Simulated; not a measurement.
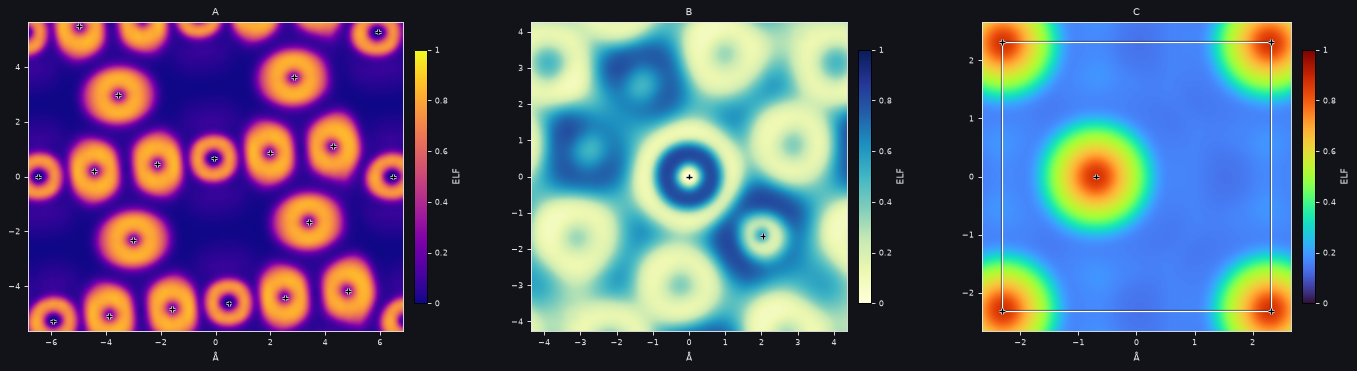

The electron localisation function of 3 systems, each on a plane through atoms (crosses mark nuclei in the plane).

All numbers below come from DFT r2SCAN, scalar-relativistic, plane waves, PAW.

System 1: Zr₃Si₂, the (111) plane of the conventional cell. Space group P4bm; a cell that goes back to a database of computed crystals (as listed there, or changed since), not necessarily the ambient phase; not relaxed (largest force 1.9 eV/Å).

```
CELL_PARAMETERS angstrom
7.10844 0.00000 0.00000
0.00000 7.10844 0.00000
0.00000 0.00000 3.70513
ATOMIC_POSITIONS crystal
Zr 0.17391 0.67391 0.48492
Zr 0.82609 0.32609 0.48492
Zr 0.32609 0.17391 0.48492
Zr 0.67391 0.82609 0.48492
Zr 0.00000 0.00000 0.99899
Zr 0.50000 0.50000 0.99899
Si 0.62195 0.12195 0.05061
Si 0.37805 0.87805 0.05061
Si 0.87805 0.62195 0.05061
Si 0.12195 0.37805 0.05061
```

System 2: Ta₂O₅, the (11̄0) plane of the conventional cell. Space group P1; a cell that goes back to a database of computed crystals (as listed there, or changed since), not necessarily the ambient phase; not relaxed (largest force 1.9 eV/Å).

```cif
data_structure
_symmetry_space_group_name_H-M 'P 1'
_symmetry_Int_Tables_number 1
_cell_length_a 3.6657
_cell_length_b 3.8573
_cell_length_c 12.9807
_cell_angle_alpha 94.260
_cell_angle_beta 94.048
_cell_angle_gamma 90.000
_cell_volume 182.58
loop_
_atom_site_label
_atom_site_type_symbol
_atom_site_fract_x
_atom_site_fract_y
_atom_site_fract_z
_atom_site_occupancy
Ta1 Ta 0.45753 0.95753 0.83010 1
Ta2 Ta 0.33252 0.83252 0.33010 1
Ta3 Ta 0.77002 0.77002 0.08010 1
Ta4 Ta 0.89503 0.89502 0.58010 1
O1 O 0.45753 0.45752 0.83010 1
O2 O 0.33252 0.33252 0.33010 1
O3 O 0.93507 0.93507 0.74027 1
O4 O 0.81007 0.81007 0.24027 1
O5 O 0.77002 0.27003 0.08010 1
O6 O 0.89503 0.39502 0.58010 1
O7 O 0.27002 0.77002 0.08010 1
O8 O 0.39503 0.89502 0.58010 1
O9 O 0.97998 0.97998 0.91993 1
O10 O 0.85498 0.85498 0.41993 1
```

System 3: Ag, the (100) plane of the conventional cell. Space group Cmcm; a cell that goes back to a database of computed crystals (as listed there, or changed since), not necessarily the ambient phase.

### Which map belongs to which system?

Panel A is system 2, Ta₂O₅: the plane holds Ta and O. Ta–O (2.07 Å): the ELF peaks at about 0.85 in the valence shell of O, 0.6 Å from its nucleus, and drops to about 0.20 between the two atoms (no localised pair shows between them). Panel B is system 1, Zr₃Si₂: the plane holds Zr and Si. Zr–Si (2.61 Å): the ELF peaks at about 0.70 in the valence shell of Si, 0.9 Å from its nucleus, and is about 0.30 at the midpoint. Panel C is system 3, Ag: the plane holds Ag. Ag–Ag (2.82 Å): the ELF is about 0.15 at the midpoint (no localised pair shows between them).

Cost: 3 timed runs behind this (r2SCAN single point; inputs of 2 to 14 atoms) needed 35 to 67 s of wall time each, on 2 threads of virtual AMD Turin (Zen 5). Launch command: `dft run input.yaml --threads 2 --pin off --max-ram 5120MiB --backend cpu --events-out ev --progress --plain --runs-dir out`. The hosts were shared with other jobs. The program was a development build.
